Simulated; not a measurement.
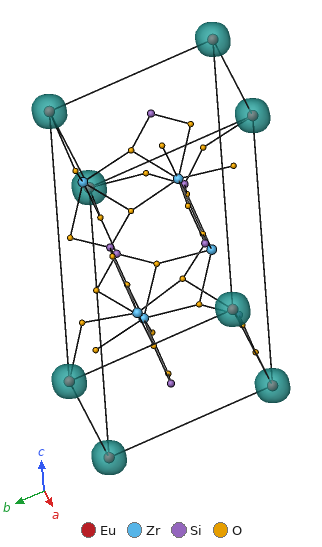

EuZr$_{5}$Si$_{6}$O$_{24}$ (cell charge −1, with a compensating background) (cell with a defect). Isosurfaces of the spin density at +1 (teal) and −1 e/Å³ (pink), seen at an oblique angle. Sticks mark near contacts.

Hubbard U of 6 eV on Eu f only; spin-polarised.

Computed with DFT PBE+U, scalar-relativistic, plane waves, PAW.

In a PAW calculation such maps are meaningful between the atoms, not at the nuclei.

Where is the spin, and how is it ordered?

Answer. The largest spin moments sit on Eu: +5.8 μB in one cell of 36 atoms: a single local moment. The cell of the calculation (36 atoms) carries 6.0 μB of net spin moment. Only one sign reaches the isovalue.

Timing: a run of the PBE+U relaxation behind this (36 atoms in its input) took 86 s of wall time on 8 threads of Arm Neoverse V1, with a peak memory of 3 GiB. The host was shared, so the time is rough. The program was a development build.
